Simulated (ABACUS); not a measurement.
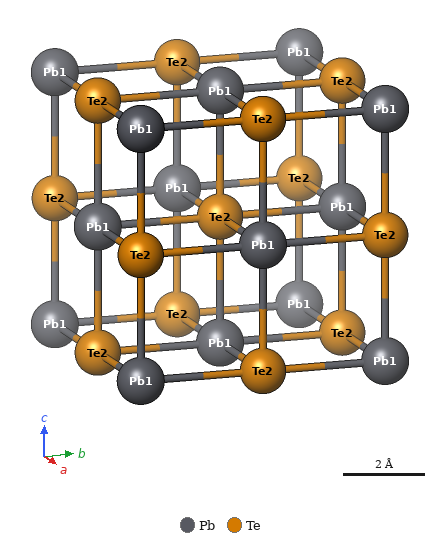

Figure 1. The input geometry (ball-and-stick view of the cell 4 times as large as that of the calculation, set on its symmetry axes, seen slightly off an axis; atoms are numbered from 1 in the order of the input). Near neighbours in the crystal (not all of them lie inside the picture): Pb has 6 Te at 3.23 Å; Te has 6 Pb at 3.23 Å.

Geometry relaxation of PbTe (part 1 of 2)

The run: geometry relaxation of PbTe (Fm-3m, 2 atoms in the cell). Method and program: Kohn-Sham DFT of a periodic cell, rPW86PBE, GBRV ultrasoft 1.5 PBE, no spin polarisation (ABACUS 3.10.1).

The structure derives from an entry of the Crystallography Open Database.

### The program's output
```
ABACUS v3.10.1

               Atomic-orbital Based Ab-initio Computation at UStc

 ------------------------------------------------------------------------------------

 READING GENERAL INFORMATION
                           global_out_dir = OUT.TePb/
                           global_in_card = INPUT
                               pseudo_dir = ./
                              orbital_dir =
                                    DSIZE = 4
                                    GSIZE = 1

 READING UNITCELL INFORMATION
                                    ntype = 2
                  lattice constant (Bohr) = 8.63477
              lattice constant (Angstrom) = 4.56932

 READING ATOM TYPE 1
                               atom label = Pb
                      L=0, number of zeta = 1
                      L=1, number of zeta = 1
                      L=2, number of zeta = 1
             number of atom for this type = 1

 READING ATOM TYPE 2
                               atom label = Te
                      L=0, number of zeta = 1
                      L=1, number of zeta = 1
                      L=2, number of zeta = 1
             number of atom for this type = 1

                        TOTAL ATOM NUMBER = 2
CARTESIAN COORDINATES ( UNIT =       8.634770972500 Bohr ).
    atom                   x                   y                   z     mag                  vx                  vy                  vz
tauc_Pb1            0.0000000000        0.0000000000        0.0000000000  0.0000        0.0000000000        0.0000000000        0.0000000000
tauc_Te1            0.7071067812        0.7071067812        0.7071067812  0.0000        0.0000000000        0.0000000000        0.0000000000

                          Volume (Bohr^3) = 455.237
                             Volume (A^3) = 67.4591

 Lattice vectors: (Cartesian coordinate: in unit of a_0)
                   +0           +0.707107           +0.707107
            +0.707107                  +0           +0.707107
            +0.707107           +0.707107                  +0
 Reciprocal vectors: (Cartesian coordinate: in unit of 2 pi/a_0)
            -0.707107           +0.707107           +0.707107
            +0.707107           -0.707107           +0.707107
            +0.707107           +0.707107           -0.707107
 The esolver type has been set to : ksdft_pw

                PAO radial cut off (Bohr) = 10

 Read in pseudopotential file is pb_pbe_v1.uspp.F.UPF
                     pseudopotential type = US
          exchange-correlation functional = PBE
                 nonlocal core correction = 1
                        valence electrons = 14
                                     lmax = 2
                           number of zeta = 3
                     number of projectors = 6
                           L of projector = 0
                           L of projector = 0
                           L of projector = 1
                           L of projector = 1
                           L of projector = 2
                           L of projector = 2
 XC functional updated to : GGA_X_RPW86+GGA_C_PBE
          exchange-correlation functional = GGA_X_RPW86+GGA_C_PBE
                PAO radial cut off (Bohr) = 10

 Read in pseudopotential file is te_pbe_v1.uspp.F.UPF
                     pseudopotential type = US
          exchange-correlation functional = PBE
                 nonlocal core correction = 1
                        valence electrons = 6
                                     lmax = 2
                           number of zeta = 2
                     number of projectors = 5
                           L of projector = 0
                           L of projector = 0
                           L of projector = 1
                           L of projector = 1
                           L of projector = 2
 XC functional updated to : GGA_X_RPW86+GGA_C_PBE
          exchange-correlation functional = GGA_X_RPW86+GGA_C_PBE
     initial pseudo atomic orbital number = 13

 SETUP THE ELECTRONS NUMBER
            electron number of element Pb = 14
      total electron number of element Pb = 14
            electron number of element Te = 6
      total electron number of element Te = 6
            AUTOSET number of electrons:  = 20
                           occupied bands = 10
                                   NBANDS = 14
                                   NLOCAL = 18

%%%%%%%%%%%%%%%%%%%%%%%%%%%%%%%%%%%%%%%%%%%%%%%%%%%%%%%%%%%%%%%%%%%%%%%%%%%%%%%%%%%%%%%%%%%%%%%%%%%%%%%%%%
 Warning: the number of valence electrons in pseudopotential > 4 for Pb: [Xe] 4f14 5d10 6s2 6p2
 Pseudopotentials with additional electrons can yield (more) accurate outcomes, but may be less efficient.
 If you're confident that your chosen pseudopotential is appropriate, you can safely ignore this warning.
%%%%%%%%%%%%%%%%%%%%%%%%%%%%%%%%%%%%%%%%%%%%%%%%%%%%%%%%%%%%%%%%%%%%%%%%%%%%%%%%%%%%%%%%%%%%%%%%%%%%%%%%%%

 SETUP THE PLANE WAVE BASIS
 energy cutoff for charge/potential (unit:Ry) = 160
            fft grid for charge/potential = [ 36, 36, 36 ]
                        fft grid division = [ 1, 1, 1 ]
        big fft grid for charge/potential = [ 50, 50, 50 ]
                                     nbxx = 125000
                                     nrxx = 46656

 SETUP PLANE WAVES FOR CHARGE/POTENTIAL
                    number of plane waves = 15593
                         number of sticks = 823

 PARALLEL PW FOR CHARGE/POTENTIAL
     PROC   COLUMNS(POT)             PW
        1            823          15593
 --------------- sum -------------------
        1            823          15593
                            number of |g| = 204
                                  max |g| = 301.5
                                  min |g| = 0

 energy cutoff for dense charge/potential (unit:Ry) = 320
      fft grid for dense charge/potential = [ 50, 50, 50 ]
                                     nrxx = 125000

 SETUP PLANE WAVES FOR dense CHARGE/POTENTIAL
                    number of plane waves = 44039
                         number of sticks = 1651

 PARALLEL PW FOR dense CHARGE/POTENTIAL
     PROC   COLUMNS(POT)             PW
        1           1651          44039
 --------------- sum -------------------
        1           1651          44039
                            number of |g| = 406
                                  max |g| = 604
                                  min |g| = 0

----------- Double Check Mixing Parameters Begin ------------
mixing_type: broyden
mixing_beta: 0.7
mixing_gg0: 1
mixing_gg0_min: 0.1
mixing_ndim: 8
----------- Double Check Mixing Parameters End ------------

 LATTICE VECTORS: (CARTESIAN COORDINATE: IN UNIT OF A0)
                   +0           +0.707107           +0.707107
            +0.707107                  +0           +0.707107
            +0.707107           +0.707107                  +0
                       right hand lattice = 1
                                   NORM_A = 1
                                   NORM_B = 1
                                   NORM_C = 1
                           ALPHA (DEGREE) = 60
                           BETA  (DEGREE) = 60
                           GAMMA (DEGREE) = 60

 The lattice vectors have been changed (STRU_SIMPLE.cif)

(for optimal symmetric configuration:)
                             BRAVAIS TYPE = 3
                     BRAVAIS LATTICE NAME = 03. Cubic F (face-centered)
                                    ibrav = 3
                                    IBRAV = 3
                                  BRAVAIS = FACE CENTERED CUBIC
                       LATTICE CONSTANT A = 1.41421
Original cell was already a primitive cell.
                        ROTATION MATRICES = 48
              PURE POINT GROUP OPERATIONS = 48
                   SPACE GROUP OPERATIONS = 48
                              POINT GROUP = O_h
               POINT GROUP IN SPACE GROUP = O_h

 SETUP K-POINTS
                                    nspin = 1
                   Input type of k points = Monkhorst-Pack(Gamma)
                                   nkstot = 216
                       right hand lattice = 1
(for reciprocal lattice: )
                             BRAVAIS TYPE = 2
                     BRAVAIS LATTICE NAME = 02. Cubic I (body-centered)
                                    ibrav = 2
                       right hand lattice = 1
(for k-lattice: )
                             BRAVAIS TYPE = 2
                     BRAVAIS LATTICE NAME = 02. Cubic I (body-centered)
                                    ibrav = 2
                       right hand lattice = 1
                        ROTATION MATRICES = 48
                               nkstot_ibz = 16
K-POINTS REDUCTION ACCORDING TO SYMMETRY
     IBZ    DIRECT_X    DIRECT_Y    DIRECT_Z  WEIGHT  ibz2bz
       1  0.00000000  0.00000000  0.00000000  0.0046       0
       2  0.16666667  0.16666667  0.16666667  0.0370       1
       3  0.33333333  0.33333333  0.33333333  0.0370       2
       4  0.50000000  0.50000000  0.50000000  0.0185       3
       5  0.16666667  0.16666667  0.00000000  0.0278       7
       6  0.33333333  0.33333333  0.16666667  0.1111       8
       7  0.50000000  0.50000000  0.33333333  0.1111       9
       8  0.50000000  0.33333333  0.33333333  0.1111      10
       9  0.33333333  0.16666667  0.16666667  0.0556      11
      10  0.33333333  0.33333333  0.00000000  0.0278      14
      11  0.50000000  0.50000000  0.16666667  0.1111      15
      12 -0.33333333  0.33333333  0.33333333  0.0556      16
      13  0.50000000  0.50000000  0.00000000  0.0139      21
      14  0.50000000  0.33333333  0.16666667  0.1111      51
      15  0.50000000  0.33333333 -0.33333333  0.1111      52
      16  0.50000000  0.33333333 -0.16666667  0.0556      58

                               nkstot now = 16
[... K-POINTS DIRECT COORDINATES: 16 rows ...]

           k-point number in this process = 4
       minimum distributed K point number = 4
[... stars of the k points ...]

[... K-POINTS CARTESIAN COORDINATES: 4 rows ...]

[... K-POINTS DIRECT COORDINATES: 4 rows ...]

 SETUP PLANE WAVES FOR WAVE FUNCTIONS
     energy cutoff for wavefunc (unit:Ry) = 40
              fft grid for wave functions = [ 36, 36, 36 ]
                    number of plane waves = 2421
                         number of sticks = 241

 PARALLEL PW FOR WAVE FUNCTIONS
     PROC   COLUMNS(POT)             PW
        1            241           2421
 --------------- sum -------------------
        1            241           2421

 SETUP NONLOCAL PSEUDOPOTENTIALS IN PLANE WAVE BASIS
 Pb non-local projectors:
 projector 1 L=0
 projector 2 L=0
 projector 3 L=1
 projector 4 L=1
 projector 5 L=2
 projector 6 L=2
 Te non-local projectors:
 projector 1 L=0
 projector 2 L=0
 projector 3 L=1
 projector 4 L=1
 projector 5 L=2
      TOTAL NUMBER OF NONLOCAL PROJECTORS = 31

 Init Non-Local PseudoPotential table :
 Init Non-Local-Pseudopotential done.

                                     npwx = 1946

 Make real space PAO into reciprocal space.
       max mesh points in Pseudopotential = 789
     dq(describe PAO in reciprocal space) = 0.01
                                    max q = 1272

 number of pseudo atomic orbitals for Pb is 3
WARNING: norm of atomic wavefunction # 3 of atomic type Pb is 0.999412, renormalized

 number of pseudo atomic orbitals for Te is 2
WARNING: norm of atomic wavefunction # 2 of atomic type Te is 0.999973, renormalized

 -------------------------------------------
 STEP OF RELAXATION : 1
 -------------------------------------------
                                 init_chg = atomic

 PW ALGORITHM --------------- ION=   1  ELEC=   1--------------------------------

 Notice: Threshold on eigenvalues was too large.
 hsover_error=0.2 > DRHO=0.035683
 Origin diag ethr = 0.01
 New diag ethr = 0.000178415

 Density error is 0.0350741489895
                          Error Threshold = 0.000178415027859
----------------------------------------------------------
     Energy           Rydberg                 eV
----------------------------------------------------------
 E_KohnSham     -191.1844684109      -2601.1981394895
 E_Harris       -191.9937160161      -2612.2085180124
 E_Fermi        0.5791042865         7.8791180322
----------------------------------------------------------

 PW ALGORITHM --------------- ION=   1  ELEC=   2--------------------------------

 Density error is 0.00307684787759
                          Error Threshold = 0.000175370744948
----------------------------------------------------------
     Energy           Rydberg                 eV
----------------------------------------------------------
 E_KohnSham     -191.1934829690      -2601.3207888447
 E_Harris       -190.9138893120      -2597.5167219846
 E_Fermi        0.5862486868         7.9763225854
----------------------------------------------------------

 PW ALGORITHM --------------- ION=   1  ELEC=   3--------------------------------

 Density error is 0.000178212111779
                          Error Threshold = 1.53842393879e-05
----------------------------------------------------------
     Energy           Rydberg                 eV
----------------------------------------------------------
 E_KohnSham     -191.1941940134      -2601.3304630992
 E_Harris       -191.2157571084      -2601.6238440577
 E_Fermi        0.5852575976         7.9628381246
----------------------------------------------------------

 PW ALGORITHM --------------- ION=   1  ELEC=   4--------------------------------

 Density error is 1.08534677965e-06
                          Error Threshold = 8.91060558893e-07
----------------------------------------------------------
     Energy           Rydberg                 eV
----------------------------------------------------------
 E_KohnSham     -191.1942392686      -2601.3310788286
 E_Harris       -191.1878299147      -2601.2438750954
 E_Fermi        0.5857121902         7.9690231742
----------------------------------------------------------

 PW ALGORITHM --------------- ION=   1  ELEC=   5--------------------------------

 Density error is 8.54837404397e-08
                          Error Threshold = 5.42673389826e-09
----------------------------------------------------------
     Energy           Rydberg                 eV
----------------------------------------------------------
 E_KohnSham     -191.1942411103      -2601.3311038854
 E_Harris       -191.1938049564      -2601.3251697080
 E_Fermi        0.5857687839         7.9697931710
----------------------------------------------------------

 PW ALGORITHM --------------- ION=   1  ELEC=   6--------------------------------

 Density error is 2.36550168066e-09
                          Error Threshold = 4.27418702199e-10
----------------------------------------------------------
     Energy           Rydberg                 eV
```

The command was `OMP_NUM_THREADS=1 mpirun -np 4 abacus > log`.
